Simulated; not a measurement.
**A series of single points on SnSe$_{2}$**

System: SnSe$_{2}$ (P-1, 3 atoms in the cell).
Method: DFT PBE+D3(BJ), scalar-relativistic, plane waves, PAW, no spin polarisation.

The 7 runs differ only in the geometry, by a shift of atoms along one path in a fixed cell. The shift s is measured from run 4: Se2 moves along the Cartesian direction (1.00, 0.00, 0.00), and Se3 with it in fixed proportion. The structure derives from an entry of the Crystallography Open Database.

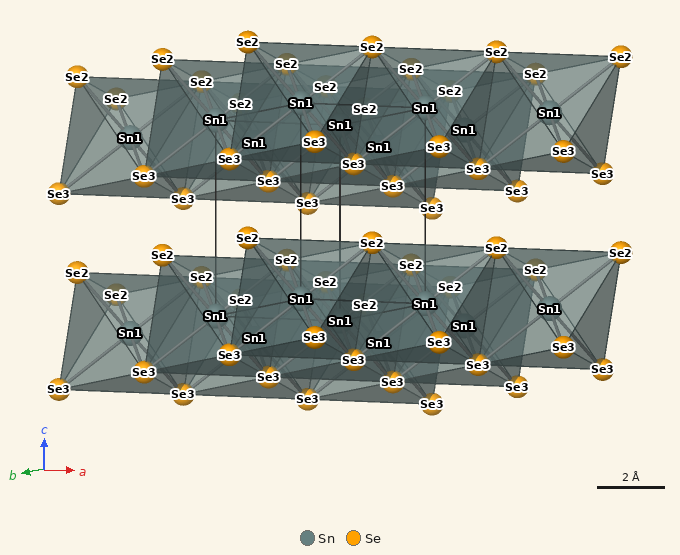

Figure 1. The structure of run 4 (polyhedral view of the cell of the calculation, repeated 2 × 2 × 1, seen at an oblique angle; polyhedra are completed across the faces of the cell; atoms are numbered from 1 in the order of the input). An atom can appear more than once, as a periodic image.

## Input of run 4
```yaml
crystal:
  lattice:
    - [3.8390485956, 0.0, 0.0]
    - [-1.9195242978, 3.3247136102, 0.0]
    - [0.0, 0.0, 6.0116311105]
  atoms:
    - { symbol: Sn, position: [0.0, 0.0, 0.0] }
    - { symbol: Se, position: [0.3450549875, 0.6666666667, 0.265152996] }
    - { symbol: Se, position: [0.6549450125, 0.3333333333, 0.734847004] }
basis:
  ecutwfc: 420
kpoints:
  mp_grid: { grid: [12, 12, 6] }
hamiltonian:
  xc: pbe
  dispersion: d3bj
scf:
  occupations: { method: gaussian, width: 0.03 }
output:
  forces: true
  stress: true
  eigenvalues: true
```

Command:
```bash
dft run input.yaml --threads 2 --pin off --max-ram 5120MiB --backend cpu --events-out ev --progress --plain --runs-dir out
```

Lattice vectors (Å) and fractional positions of run 4:
```
   3.839049    0.000000    0.000000
  -1.919524    3.324714    0.000000
   0.000000    0.000000    6.011631
Sn  0.000000  0.000000  0.000000
Se  0.345055  0.666667  0.265153
Se  0.654945  0.333333  0.734847
```

Run 5 differs from it as follows:
```diff
-    - { symbol: Se, position: [0.3450549875, 0.6666666667, 0.265152996] }
-    - { symbol: Se, position: [0.6549450125, 0.3333333333, 0.734847004] }
+    - { symbol: Se, position: [0.3528694236, 0.6666666667, 0.265152996] }
+    - { symbol: Se, position: [0.6471305764, 0.3333333333, 0.734847004] }
```

## Results, with one run withheld

```csv
run,shift s of Se2 (Å),"free energy per atom, from the lowest run given (meV)",pressure (GPa),gap on the mesh (eV),force along the path (eV/Å)
1,−0.1650,19.75,0.39,0.24,1.050
2,−0.1050,3.96,0.10,0.29,0.528
3,−0.0150,0.00,0.03,0.32,−0.264
4,0.0000,1.65,0.06,0.30,−0.396
5,0.0300,?,?,?,?
6,0.0450,10.55,0.22,0.26,−0.790
7,0.0600,14.83,0.30,0.25,−0.920
```

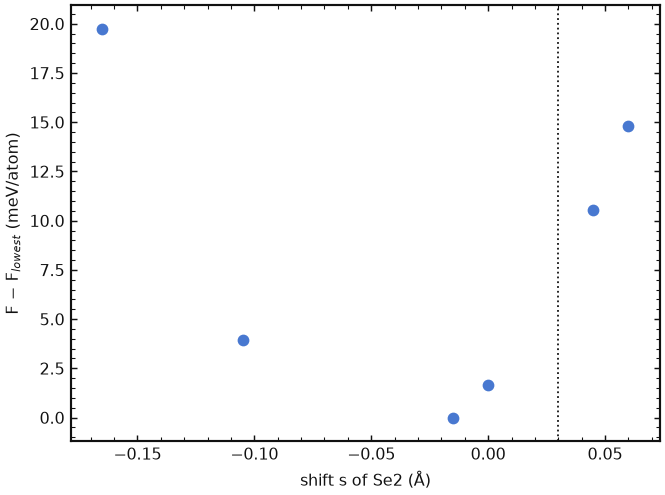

Figure 2. Free energy per atom of the runs given; the dotted line marks run 5.

What should run 5 give?

A cubic polynomial in the coordinate, fitted to the 6 runs given, misses them by under 0.01 meV per atom. With x = s + 0.0300, it reads F = −0.9843 + 43.833 x + 1464.4 x² + 14.541 x³ (meV per atom). At run 5 it gives 6.92 meV per atom, and the run itself gives 6.93. The slope of the fit gives a force −dF/ds of −0.659 eV/Å along the path (summed over the atoms that move), and the printed forces give −0.659 eV/Å. The fit has its minimum at s = −0.0450 Å. The gap on the mesh lies between 0.24 eV (run 1) and 0.32 eV (run 3); run 5 has 0.27 eV. These are gaps of this functional on this mesh, which can miss the band edges; they aren't the measured gap.

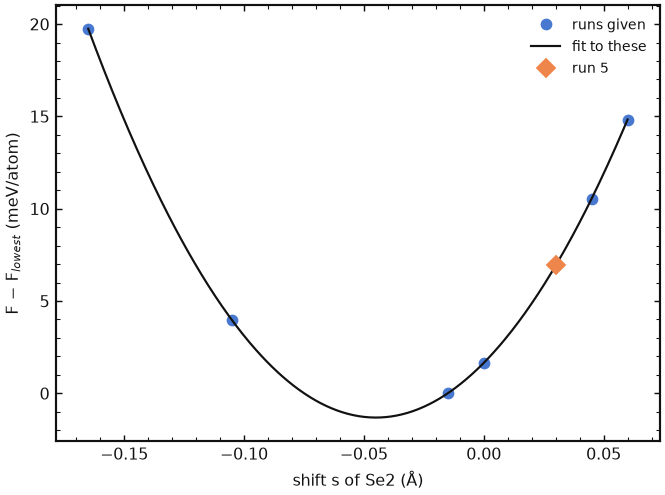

Figure 3. The fit and the withheld run.

## Output, shortened to warnings, some set-up lines, iterations and results (run 5)
```
Basis set: ecut = 420 eV, 1485 PW (Γ), exchange–correlation on 54×54×90 points (8 copies of the dense FFT grid, shifted against one another)
Symmetry: 2 space group operations
k-points: 436 of 864
Initial density: superposition of atomic densities (neutral atoms: chi_scale 0, normalization atom), corrected by the library's trained network
[...]
SCF iter   1: F=—  HF=-16964.399066 eV  |F-HF|=—  |Δ(HF+E_count)|=         —  Δρ=1.69e-3  dr2=2.78e-3  ethr=1.77e-3  ⟨swp⟩=6.8  Hψ=54828  notcnv=0
SCF iter   2: F=—  HF=-16964.397895 eV  |F-HF|=—  |Δ(HF+E_count)|=   1.17e-3  Δρ=7.56e-4  dr2=3.32e-4  ethr=6.05e-6  ⟨swp⟩=2.2  Hψ=26689  notcnv=0  defer=431
SCF iter   3: F=—  HF=-16964.397974 eV  |F-HF|=—  |Δ(HF+E_count)|=   7.97e-5  Δρ=3.60e-4  dr2=6.70e-5  ethr=7.21e-7  ⟨swp⟩=2.0  Hψ=21794  notcnv=0  defer=431
SCF iter   4: F=—  HF=-16964.398023 eV  |F-HF|=—  |Δ(HF+E_count)|=   4.91e-5  Δρ=9.79e-5  dr2=5.64e-6  ethr=1.46e-7  ⟨swp⟩=2.0  Hψ=15225  notcnv=0  defer=431
SCF iter   5: F=—  HF=-16964.398028 eV  |F-HF|=—  |Δ(HF+E_count)|=   5.02e-6  Δρ=2.11e-5  dr2=4.46e-7  ethr=1.23e-8  ⟨swp⟩=2.1  Hψ=15860  notcnv=0  defer=431
SCF iter   6: F=-16964.398029 eV  HF=-16964.398029 eV  |F-HF|=5.89e-8  |Δ(HF+E_count)|=   5.35e-7  Δρ=6.83e-6  dr2=4.72e-8  ethr=2.17e-10  ⟨swp⟩=8.8  Hψ=58635  notcnv=0
SCF 1 converged in 6 iterations: F = -16964.398029 eV  dr2 = 4.72e-8
SCF converged after 6 iterations
Free energy (F): -16964.398029 eV
Harris-Foulkes:  -16964.398029 eV  (|F-HF|=5.89e-8)
Internal energy: -16964.398029 eV  (E = F + TS)
E sigma→0 (E₀):  -16964.398029 eV
Fermi energy:    8.558916 eV
--- Per-component energies (eV) ---
  E_band       = -851.991783
  E_kinetic    = 424.480855
  E_local      = -5864.175702  (includes V_loc(G=0)·N_el)
  E_nonlocal   = -1222.352028
  E_hartree    = 3012.970810
  E_xc         = -589.753821
  E_vxc        = -291.209880  (∫ρ·V_xc dr)
  E_paw        = -7963.579192  (= ΣΔE_a)
  E_vpaw       = 75.326974  (= ΣTr[D̂ρ^β])
  E_aug_tail   = -0.001199  (compensation charges beyond the density's cutoff)
  E_ewald      = -4760.895766
  E_disp       = -1.091986  (pairwise vdW)
  E_smearing   = -0.000000  (= −TS)
  E_closure    = -0.000000  (closes the sum)
  Σ components = -16964.398029   (vs F -16964.398029, Δ=0.00e0)
--- Forces (eV/Å), atoms counted from 1 ---
  atom   1  Sn     0.00000000     0.00000000     0.00000000
  atom   2  Se    -0.32957154    -0.00866800     0.02588109
  atom   3  Se     0.32957154     0.00866800    -0.02588109
  max |Σ_I F_I| component: 0.00e0 eV/Å
--- Stress (GPa, compression-positive) ---
        0.058795       0.274582      -1.585450
        0.274582       0.079640      -0.091918
       -1.585449      -0.091918       0.324173
  P = ⅓ Tr σ = 0.1542 GPa (1.542 kbar)
```

Cost: 7 timed runs behind this (PBE+D3(BJ) single point; inputs of 3 atoms) took 47 to 53 s of wall time each (median 50 s), on 2 threads of Intel Xeon at 2.5 GHz (Skylake/Cascade Lake). The hosts were shared, and the program was a development build.
